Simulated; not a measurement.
# GaN: 8 runs along one coordinate

System: GaN (2 atoms in the cell).
Method: DFT r2SCAN, scalar-relativistic, plane waves, PAW, no spin polarisation.

The 8 runs differ only in the geometry, by a strain of the cell at fixed fractional positions. Against run 5, the strain is εyy = −0.01 η, εyz = η and εzz = −0.01 η. The structure derives from a Materials Project entry.

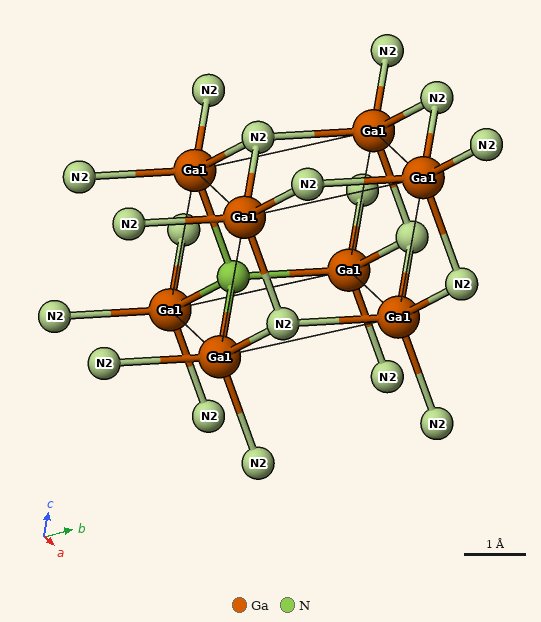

Figure 1. The structure of run 5 (ball-and-stick view of the reduced cell, seen slightly off an axis; neighbours outside the cell are drawn fainter; atoms are numbered from 1 in the order of the input). An atom can appear more than once, as a periodic image.

## Input of run 5
```yaml
crystal:
  lattice:
    - [0.0, 2.2742373059, 2.2742373059]
    - [2.2489367673, 0.0253005386, 2.2489367673]
    - [2.2489367673, 2.2489367673, 0.0253005386]
  atoms:
    - { symbol: Ga, position: [0.0, 0.0, 0.0] }
    - { symbol: "N", position: [0.75, 0.75, 0.75] }
basis:
  ecutwfc: 500
kpoints:
  mp_grid: { grid: [10, 10, 10] }
hamiltonian:
  xc: r2scan
scf:
  occupations: { method: gaussian, width: 0.05 }
output:
  forces: true
  stress: true
  eigenvalues: true
```

Command:
```bash
dft run input.yaml --threads 1 --pin off --max-ram 2560MiB --backend cpu --events-out ev --progress --plain --runs-dir out
```

Run 7 differs from it as follows:
```diff
-    - [0.0, 2.2742373059, 2.2742373059]
-    - [2.2489367673, 0.0253005386, 2.2489367673]
-    - [2.2489367673, 2.2489367673, 0.0253005386]
+    - [0.0, 2.2995378446, 2.2995378446]
+    - [2.2489367673, 0.0506010773, 2.2489367673]
+    - [2.2489367673, 2.2489367673, 0.0506010773]
```

## Results, with one run withheld

```tsv
run	strain parameter η (%)	free energy per atom, from the lowest run given (meV)	pressure (GPa)	gap on the mesh (eV)
1	−4.1255	25.30	0.96	1.98
2	−2.6253	6.01	0.24	2.09
3	−0.7501	0.00	0.02	2.15
4	−0.3750	1.20	0.06	2.13
5	0.0000	3.20	0.14	2.11
6	0.7501	9.62	0.38	2.07
7	1.1251	?	?	?
8	1.5002	19.26	0.73	2.01
```

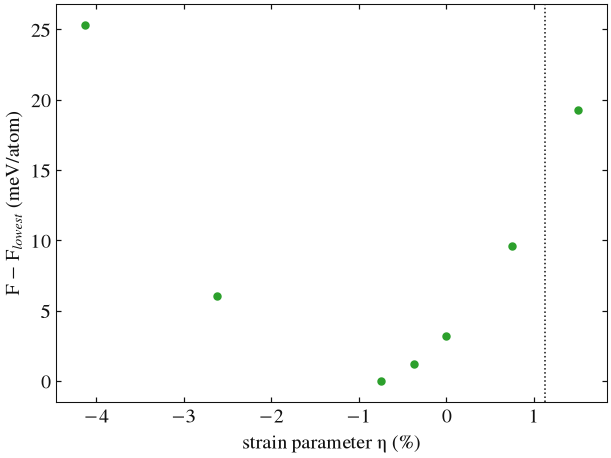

Figure 2. Free energy per atom of the runs given; the dotted line marks run 7.

What should run 7 give?

A cubic polynomial in the coordinate, fitted to the 7 runs given, misses them by at most 0.01 meV per atom. With x = η + 0.8037, it reads F = −0.1143 + 1.8362 x + 2.8538 x² − 0.00061796 x³ (meV per atom). At run 7 it gives 14.04 meV per atom, and the run itself gives 14.04. The fit has its minimum at η = −1.1254 %. The gap on the mesh lies between 1.98 eV (run 1) and 2.15 eV (run 3); run 7 has 2.04 eV. These are gaps of this functional on this mesh, which can miss the band edges; they aren't the measured gap.

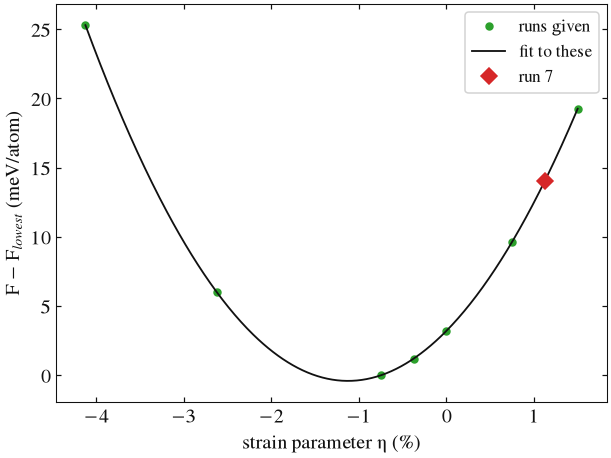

Figure 3. The fit and the withheld run.

## Output, shortened to warnings, some set-up lines, iterations and results (run 7)
```
Basis set: ecut = 500 eV, 565 PW (Γ), exchange–correlation on 96×96×96 points (64 copies of the dense FFT grid, shifted against one another)
Symmetry: 4 space group operations
k-points: 171 of 1000 (time reversal used)
Initial density: superposition of atomic densities (neutral atoms: chi_scale 0, normalization atom), corrected by the library's trained network
[...]
SCF iter   1: F=—  HF=-4176.312466 eV  |F-HF|=—  |Δ(HF+E_count)|=         —  Δρ=1.24e-2  dr2=1.35e-2  dr2_τ=9.60e-2  ethr=1.77e-3  ⟨swp⟩=4.9  Hψ=11366  notcnv=0
SCF iter   2: F=—  HF=-4176.344063 eV  |F-HF|=—  |Δ(HF+E_count)|=   3.16e-2  Δρ=4.55e-3  dr2=2.91e-3  dr2_τ=1.05e-4  ethr=7.52e-5  ⟨swp⟩=2.0  Hψ=5814  notcnv=0
SCF iter   3: F=—  HF=-4176.344149 eV  |F-HF|=—  |Δ(HF+E_count)|=   8.58e-5  Δρ=3.15e-3  dr2=7.35e-4  dr2_τ=6.13e-5  ethr=1.62e-5  ⟨swp⟩=2.0  Hψ=4217  notcnv=0
SCF iter   4: F=—  HF=-4176.344244 eV  |F-HF|=—  |Δ(HF+E_count)|=   9.53e-5  Δρ=7.56e-4  dr2=1.01e-4  dr2_τ=3.11e-5  ethr=4.08e-6  ⟨swp⟩=3.0  Hψ=3764  notcnv=0
SCF iter   5: F=—  HF=-4176.344234 eV  |F-HF|=—  |Δ(HF+E_count)|=   9.99e-6  Δρ=1.43e-4  dr2=4.48e-6  dr2_τ=2.53e-7  ethr=5.63e-7  ⟨swp⟩=2.1  Hψ=2912  notcnv=0
SCF iter   6: F=—  HF=-4176.344232 eV  |F-HF|=—  |Δ(HF+E_count)|=   1.98e-6  Δρ=9.30e-5  dr2=1.89e-6  dr2_τ=1.08e-7  ethr=2.49e-8  ⟨swp⟩=2.1  Hψ=3374  notcnv=0
SCF iter   7: F=—  HF=-4176.344232 eV  |F-HF|=—  |Δ(HF+E_count)|=   2.52e-7  Δρ=4.47e-5  dr2=4.40e-7  dr2_τ=5.06e-9  ethr=1.05e-8  ⟨swp⟩=1.0  Hψ=2226  notcnv=0
SCF iter   8: F=-4176.344232 eV  HF=-4176.344232 eV  |F-HF|=1.17e-8  |Δ(HF+E_count)|=   7.95e-8  Δρ=8.99e-6  dr2=1.88e-8  dr2_τ=1.56e-10  ethr=5.56e-10  ⟨swp⟩=2.9  Hψ=7824  …
SCF 1 converged in 8 iterations: F = -4176.344232 eV  dr2 = 1.88e-8
SCF converged after 8 iterations
Free energy (F): -4176.344232 eV
Harris-Foulkes:  -4176.344232 eV  (|F-HF|=1.17e-8)
Internal energy: -4176.344232 eV  (E = F + TS)
E sigma→0 (E₀):  -4176.344232 eV
Fermi energy:    10.588737 eV
--- Per-component energies (eV) ---
  E_band       = -14.940926
  E_kinetic    = 247.152765
  E_local      = -1949.068598  (includes V_loc(G=0)·N_el)
  E_nonlocal   = 476.373952
  E_hartree    = 899.265062
  E_xc         = -121.800171
  E_vxc        = -143.679431  (∫ρ·V_xc dr)
  E_paw        = -2137.184185  (= ΣΔE_a)
  E_vpaw       = -452.102135  (= ΣTr[D̂ρ^β])
  E_aug_tail   = -0.000022  (compensation charges beyond the density's cutoff)
  E_vtau       = 7.854028  (kinetic-family band-sum trace: ∫τ·v_τ [+ j·A + Jᵃ·Aᵃ] dr)
  E_ewald      = -1590.400401
  E_core_change = -0.682634  (= ΣΔE_core)
  E_smearing   = -0.000000  (= −TS)
  E_closure    = -0.000000  (closes the sum)
  Σ components = -4176.344232   (vs F -4176.344232, Δ=0.00e0)
--- Forces (eV/Å), atoms counted from 1 ---
  atom   1  Ga    -0.38183961     0.00000000     0.00000000
  atom   2  N      0.38185105     0.00000000    -0.00000000
  max |Σ_I F_I| component: 1.14e-5 eV/Å
--- Stress (GPa, compression-positive) ---
        0.375837       0.000000      -0.000000
        0.000000       0.621880      -9.040335
       -0.000000      -9.040335       0.621880
  P = ⅓ Tr σ = 0.5399 GPa (5.399 kbar)
```

Timing: 8 timed runs behind this (r2SCAN single point; inputs of 2 atoms) took 11 to 17 s of wall time each (median 13 s), on one thread of Intel Xeon Platinum 8259CL (Skylake/Cascade Lake). The hosts were shared, so the times are rough. The program was a development build.
